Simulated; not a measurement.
## Run report: Hg4Pt, geometry relaxation (part 2 of 2)

Continued. System: Hg4Pt (5 atoms in the cell). Method: DFT r2SCAN, scalar-relativistic, plane waves, PAW, no spin polarisation; cutoff 500 eV, 8×8×8 k-mesh, Gaussian smearing of 0.1 eV. The structure derives from an entry of the Crystallography Open Database.

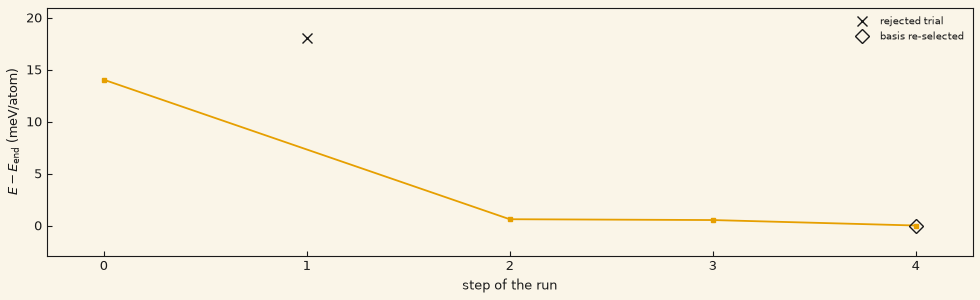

Fig. 1: Progress of the relaxation, step by step (the first geometry is step 0 here and step 1 in the log).

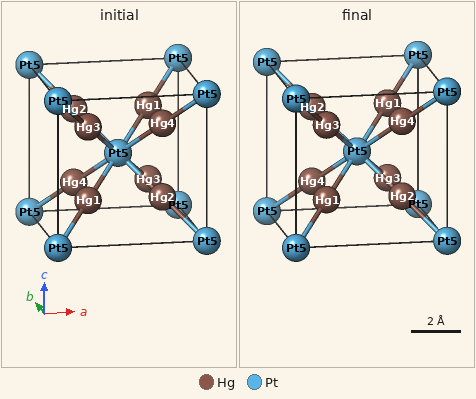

Fig. 2: Before (left) and after (right) the relaxation, at one scale (ball-and-stick view of the cell 2 times as large as that of the calculation, set on its symmetry axes, seen slightly off an axis). The energy falls by 13.5 meV per atom in 3 geometry steps. All forces vanish by symmetry, so only the cell relaxes. Pressure: 4.14 GPa at the start and −0.01 GPa at the end. The line search rejected the trial step at point 1 (counted from 0) and went back. The atoms keep their places relative to the cell (all moves are under 0.005 Å). Cell: a = b = c 6.186 → 6.285 Å (+1.6 %). Volume +4.9 %. Among the contacts that change: Hg1–Pt5 2.679 → 2.721 Å. The space group stays Im-3m (No. 229). A last SCF at the same geometry on a re-selected plane-wave basis shifts the energy by −0.5 meV per atom. (Atoms are counted from 1 in the order of the input.)

```
basis re-selected at this cell: Δ(F+E_penalty+E_count) = -2.629e-3 eV, ΔP = +0.013 GPa vs the last step (what re-selecting the basis moved, of the pressure what is left beyond the Pulay correction that the steps carried, after the strain that the cell walked since its last selection, with what the two solves' SCF thresholds leave and, on support functions, any second-order correction that the steps lacked; it is no measure of the basis error at this ecutwfc). This SCF's stress stands 1.17e-2 GPa from its target on what of the cell is left free (relax.cell.stress_tol is 5.00e-2 GPa) and its largest allowed force component is 1.66e-28 eV/Å (relax.f_tol is 5.00e-3 eV/Å): within both
SCF converged after 8 iterations
Free energy (F): -67848.835400 eV
Harris-Foulkes:  -67848.835400 eV  (|F-HF|=1.16e-10)
Internal energy: -67848.829792 eV  (E = F + TS)
E sigma→0 (E₀):  -67848.832596 eV
Entropy (-TS):   -0.005608 eV (-1.122 meV/atom)
Fermi energy:    13.839656 eV
--- Per-component energies (eV) ---
  E_band       = -2056.384374
  E_kinetic    = 3054.766974
  E_local      = -13677.660114  (includes V_loc(G=0)·N_el)
  E_nonlocal   = 495.700960
  E_hartree    = 5803.533121
  E_xc         = -1084.037668
  E_vxc        = -1498.919444  (∫ρ·V_xc dr)
  E_paw        = -49365.079044  (= ΣΔE_a)
  E_vpaw       = -2139.662235  (= ΣTr[D̂ρ^β])
  E_aug_tail   = 0.001706  (compensation charges beyond the density's cutoff)
  E_vtau       = 102.321748  (kinetic-family band-sum trace: ∫τ·v_τ [+ j·A + Jᵃ·Aᵃ] dr)
  E_ewald      = -13075.228522
  E_core_change = -0.827205  (= ΣΔE_core)
  E_smearing   = -0.005608  (= −TS)
  E_closure    = -0.000000  (closes the sum)
  Σ components = -67848.835400   (vs F -67848.835400, Δ=0.00e0)
--- Forces (eV/Å), atoms counted from 1 ---
  atom   1  Hg     0.00000000    -0.00000000    -0.00000000
  atom   2  Hg     0.00000000    -0.00000000    -0.00000000
  atom   3  Hg     0.00000000     0.00000000    -0.00000000
  atom   4  Hg     0.00000000    -0.00000000     0.00000000
  atom   5  Pt    -0.00000000    -0.00000000    -0.00000000
  max |Σ_I F_I| component: 5.13e-28 eV/Å
--- Stress (GPa, compression-positive) ---
       -0.011695      -0.000000      -0.000000
       -0.000000      -0.011695       0.000000
        0.000000      -0.000000      -0.011695
  P = ⅓ Tr σ = -0.0117 GPa (-0.117 kbar)
--- Band table (eV; the first three rows and the last of 29) ---
  k-point 0: bands = ["-103.7967", "-103.7954", "-103.7954", "-103.7954", "-86.8456", "-51.6422", "-51.6422", "-51.6422", "-51.6379", "-51.6379", "-51.6379", "-51.6129", "-51.6129", "-51.6129", "-51.6126", "-51.6126", "-51.6026", "-40.4746", "-40.4746", "-40.4746", "3.9836", "5.0844", "5.0844", "5.2239", "5.2239", "5.2239", "5.5442", "5.5442", "5.6224", "6.1156", "6.1156", "6.1156", "6.5657", "6.5657", "6.5657", "6.9279", "6.9279", "6.9279", "7.4791", "7.4791", "7.4791", "10.5879", "10.5879", "10.5879", "11.2800", "11.2800", "13.7549", "13.7549", "13.7549", "14.9467", "14.9467", "14.9467", "15.2964", "15.2964", "15.2964", "18.0885", "20.6387", "20.6387", "22.1811"]
  k-point 1: bands = ["-103.7966", "-103.7954", "-103.7954", "-103.7954", "-86.8456", "-51.6418", "-51.6418", "-51.6411", "-51.6374", "-51.6373", "-51.6367", "-51.6139", "-51.6138", "-51.6137", "-51.6131", "-51.6127", "-51.6034", "-40.4751", "-40.4749", "-40.4746", "4.1014", "5.1276", "5.1488", "5.2475", "5.2818", "5.3082", "5.5852", "5.5856", "5.7043", "6.0967", "6.1210", "6.1588", "6.5265", "6.5616", "6.5659", "6.8868", "6.9101", "6.9120", "7.3498", "7.4113", "7.4160", "10.3658", "10.4173", "10.5424", "11.2032", "11.2047", "12.6319", "13.0480", "13.8657", "14.5971", "14.8134", "15.0851", "16.1180", "16.1879", "16.2819", "18.6391", "20.8341", "21.0019", "21.4983"]
  k-point 2: bands = ["-103.7965", "-103.7956", "-103.7954", "-103.7954", "-86.8456", "-51.6411", "-51.6410", "-51.6379", "-51.6354", "-51.6352", "-51.6334", "-51.6169", "-51.6166", "-51.6164", "-51.6148", "-51.6121", "-51.6055", "-40.4763", "-40.4754", "-40.4746", "4.3970", "5.2394", "5.3285", "5.3367", "5.4384", "5.5443", "5.7011", "5.7038", "5.9602", "6.0466", "6.1428", "6.2675", "6.4121", "6.5564", "6.5724", "6.7744", "6.8605", "6.8678", "7.0126", "7.2217", "7.2309", "9.7066", "10.0759", "10.4440", "10.9262", "11.0602", "11.2631", "12.0849", "13.9615", "14.3907", "14.8842", "15.6469", "17.0441", "17.5715", "17.7303", "19.7268", "20.6088", "20.6094", "21.7013"]
  k-point 28: bands = ["-103.7961", "-103.7961", "-103.7961", "-103.7948", "-86.8456", "-51.6444", "-51.6444", "-51.6378", "-51.6378", "-51.6378", "-51.6358", "-51.6145", "-51.6145", "-51.6145", "-51.6074", "-51.6074", "-51.6074", "-40.4780", "-40.4780", "-40.4780", "5.4694", "5.4694", "5.4694", "5.4880", "5.4880", "5.4880", "5.8086", "5.8086", "5.8086", "6.3789", "6.3789", "6.3789", "6.4800", "6.4800", "6.4800", "6.8711", "7.0361", "7.0361", "7.5129", "7.5129", "8.8108", "9.7605", "9.7605", "9.8758", "9.8758", "9.8758", "9.8985", "9.8985", "9.8985", "13.3052", "13.3052", "16.3888", "18.9519", "18.9519", "18.9519", "21.3784", "23.1726", "23.1726", "23.1726"]
--- Relaxed structure (4 steps of the walk, 3 accepted, 1 SCFs on fresh bases) ---
  F+E_penalty+E_count = -67848.83540015 eV   max|allowed force component| = 1.658e-28 eV/Å   (the final SCF, on the basis selected at the relaxed cell)
  cell:  # Å, volume = 124.1126 Å³
    - [-3.1423308049069116, 3.1423308049069116, 3.1423308049069116]
    - [3.1423308049069116, -3.1423308049069116, 3.1423308049069116]
    - [3.1423308049069116, 3.1423308049069116, -3.1423308049069116]
  atoms:
    - { symbol: Hg, position: [0.49999999999999994, 0.49999999999999994, 0.49999999999999994] }
    - { symbol: Hg, position: [0.49999999999999994, 0.0, 0.0] }
    - { symbol: Hg, position: [0.0, 0.0, 0.49999999999999994] }
    - { symbol: Hg, position: [0.0, 0.49999999999999994, 0.0] }
    - { symbol: Pt, position: [-5.0032173626918205e-48, -3.84053158868676e-47, -6.101012476723867e-47] }
```

Trajectory as extended XYZ (Å, eV, eV/Å), 5 frames, from step=1 to step=5
```
5
Lattice="-3.0930 3.0930 3.0930 3.0930 -3.0930 3.0930 3.0930 3.0930 -3.0930" Properties=species:S:1:pos:R:3:forces:R:3 step=1 energy=-67848.76526 pressure_GPa=4.14
Hg    1.5465    1.5465    1.5465    0.0000   0.0000   0.0000
Hg   -1.5465    1.5465    1.5465    0.0000   0.0000   0.0000
Hg    1.5465    1.5465   -1.5465    0.0000   0.0000   0.0000
Hg    1.5465   -1.5465    1.5465    0.0000   0.0000   0.0000
Pt    0.0000    0.0000    0.0000    0.0000   0.0000   0.0000
5
Lattice="-3.2008 3.2008 3.2008 3.2008 -3.2008 3.2008 3.2008 3.2008 -3.2008" Properties=species:S:1:pos:R:3:forces:R:3 step=2 energy=-67848.74500 pressure_GPa=-3.60 accepted=F
Hg    1.6004    1.6004    1.6004    0.0000   0.0000   0.0000
Hg   -1.6004    1.6004    1.6004    0.0000   0.0000   0.0000
Hg    1.6004    1.6004   -1.6004    0.0000   0.0000   0.0000
Hg    1.6004   -1.6004    1.6004    0.0000   0.0000   0.0000
Pt    0.0000    0.0000    0.0000    0.0000   0.0000   0.0000
5
Lattice="-3.1451 3.1451 3.1451 3.1451 -3.1451 3.1451 3.1451 3.1451 -3.1451" Properties=species:S:1:pos:R:3:forces:R:3 step=3 energy=-67848.83238 pressure_GPa=-0.23
Hg    1.5726    1.5726    1.5726    0.0000   0.0000   0.0000
Hg   -1.5726    1.5726    1.5726    0.0000   0.0000   0.0000
Hg    1.5726    1.5726   -1.5726    0.0000   0.0000   0.0000
Hg    1.5726   -1.5726    1.5726    0.0000   0.0000   0.0000
Pt    0.0000    0.0000    0.0000    0.0000   0.0000   0.0000
5
Lattice="-3.1423 3.1423 3.1423 3.1423 -3.1423 3.1423 3.1423 3.1423 -3.1423" Properties=species:S:1:pos:R:3:forces:R:3 step=4 energy=-67848.83277 pressure_GPa=-0.02
Hg    1.5712    1.5712    1.5712    0.0000   0.0000   0.0000
Hg   -1.5712    1.5712    1.5712    0.0000   0.0000   0.0000
Hg    1.5712    1.5712   -1.5712    0.0000   0.0000   0.0000
Hg    1.5712   -1.5712    1.5712    0.0000   0.0000   0.0000
Pt    0.0000    0.0000    0.0000    0.0000   0.0000   0.0000
5
Lattice="-3.1423 3.1423 3.1423 3.1423 -3.1423 3.1423 3.1423 3.1423 -3.1423" Properties=species:S:1:pos:R:3:forces:R:3 step=5 energy=-67848.83540 pressure_GPa=-0.01
Hg    1.5712    1.5712    1.5712    0.0000   0.0000   0.0000
Hg   -1.5712    1.5712    1.5712    0.0000   0.0000   0.0000
Hg    1.5712    1.5712   -1.5712    0.0000   0.0000   0.0000
Hg    1.5712   -1.5712    1.5712    0.0000   0.0000   0.0000
Pt    0.0000    0.0000    0.0000    0.0000   0.0000   0.0000
```

The run was set up as follows.

The input
```yaml
crystal:
  lattice:
    - [-3.093, 3.093, 3.093]
    - [3.093, -3.093, 3.093]
    - [3.093, 3.093, -3.093]
  atoms:
    - { symbol: Hg, position: [0.5, 0.5, 0.5] }
    - { symbol: Hg, position: [0.5, 0.0, 0.0] }
    - { symbol: Hg, position: [0.0, 0.0, 0.5] }
    - { symbol: Hg, position: [0.0, 0.5, 0.0] }
    - { symbol: Pt, position: [0.0, 0.0, 0.0] }
basis:
  ecutwfc: 500
kpoints:
  mp_grid: { grid: [8, 8, 8] }
hamiltonian:
  xc: r2scan
scf:
  occupations: { method: gaussian, width: 0.1 }
output:
  forces: true
  stress: true
  eigenvalues: true
relax:
  adjacent_minimum: "off"
  f_tol: 0.005
  max_steps: 80
  cell: { stress_tol: 0.05 }
```

Launched with:
```bash
dft run input.yaml --threads 1 --pin off --max-ram 2560MiB --backend cpu --events-out ev --progress --plain --runs-dir out
```

Summary

```json
{"quantity": "outcome", "value": "converged"}
{"quantity": "space group (tolerance 0.01 Å)", "value": "Im-3m (229)"}
{"quantity": "electrons treated", "value": "98"}
{"quantity": "free energy", "value": "−67848.8354 eV"}
{"quantity": "Fermi energy", "value": "13.840 eV"}
{"quantity": "gap on the k-point mesh", "value": "none (metallic)"}
{"quantity": "pressure", "value": "−0.01 GPa"}
{"quantity": "final volume", "value": "124.11 Å³"}
{"quantity": "largest force (length of the vector) at the end", "value": "under 0.001 eV/Å"}
{"quantity": "final cell", "value": "a = 5.443 Å, b = 5.443 Å, c = 5.443 Å, α = 109.47°, β = 109.47°, γ = 109.47°"}
{"quantity": "hardware", "value": "1 thread of Arm Neoverse V1, 24 GiB of memory available, shared host"}
{"quantity": "wall time", "value": "2.1 min"}
{"quantity": "peak memory", "value": "0.76 GiB"}
```

Notes

Spin–orbit coupling is left out, which matters for Hg and Pt.
